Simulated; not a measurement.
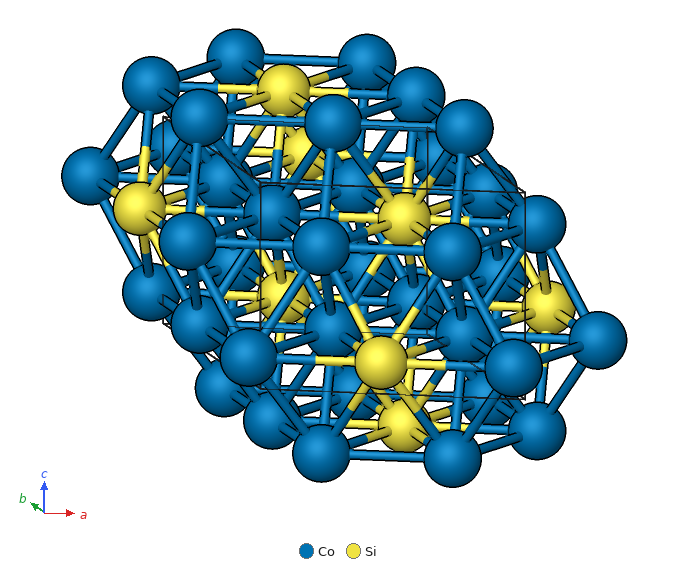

Structure drawing (ball-and-stick), viewed slightly off an axis. Atoms at the boundary of the conventional unit cell (the box) are drawn once for each face, edge or corner they touch. Bonded atoms from the next cells complete the picture. Cell: a = 4.98 Å, b = 4.98 Å, c = 3.98 Å, α = 90.00°, β = 90.00°, γ = 120.00°.

The structure comes from a structure listed in the Materials Project. Earlier steps of the study may have refined or changed the cell and positions. It went into a calculation with the program.

What is this?

The structure is one of Co$_{3}$Si. The atoms follow space group P6_3/mmc (No. 194); the Bravais lattice is primitive hexagonal. Counting shared atoms by their share gives 6 Co, 2 Si, or 8 atoms. Co is linked to eight Co and four Si in an anticuboctahedral arrangement (about 2.5 Å to Co, 2.5 Å to Si). Si bonds to twelve Co in an anticuboctahedral arrangement at about 2.4 Å. The bonds build a three-dimensional framework.

Method: DFT PBE, scalar-relativistic, plane waves, PAW; a cutoff energy of 420 eV, a 12×12×10 sampling of the Brillouin zone, Gaussian smearing of 0.1 eV, collinear spins.

Which atoms carry magnetic moments in this run, and how do they order?

The state reached is ferromagnetic. Sizes: Co 1.0 μB; net moment 5.8 μB in the run's cell of 8 atoms.

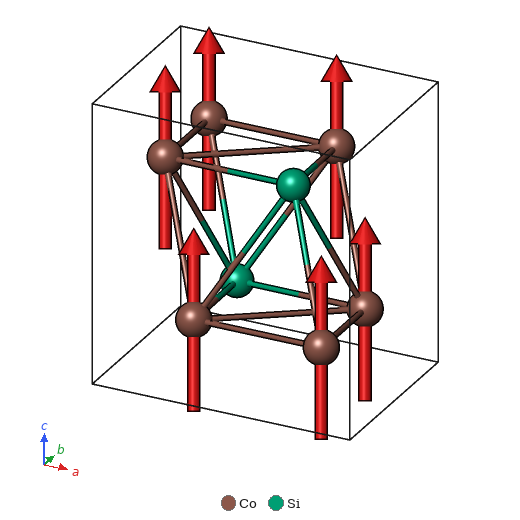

Site moments above 0.25 μB as arrows, small induced ones on non-metal atoms left out (red along the largest or up, blue against, purple across). The run's cell of 8 atoms is drawn.

What is the electronic character?

A metal: bands cross the Fermi level.

How charged are the atoms, by the Bader scheme?

Co -0.08 e; Si +0.25 e.

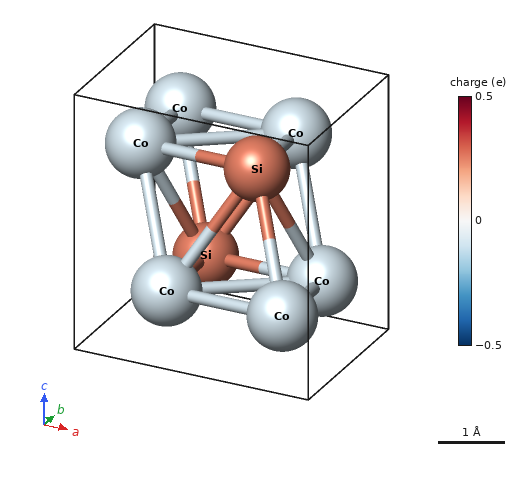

The atoms coloured by those charges. The run's cell of 8 atoms is drawn.

Is the structure relaxed at this level of theory?

Yes. All forces vanish to within 0.01 eV/Å. The pressure is 0.0 GPa, close to zero.

The run behind this (8 atoms in its input, 3 SCF iterations) took 6.2 min on one thread of Intel Xeon Platinum 8259CL (Skylake/Cascade Lake), with a peak memory of 1.2 GiB. The command was `dft run input.yaml --threads 1 --pin off --max-ram 2560MiB --backend cpu --events-out ev --progress --plain --runs-dir out`. The host was shared, so the time is rough. The program was a development build.
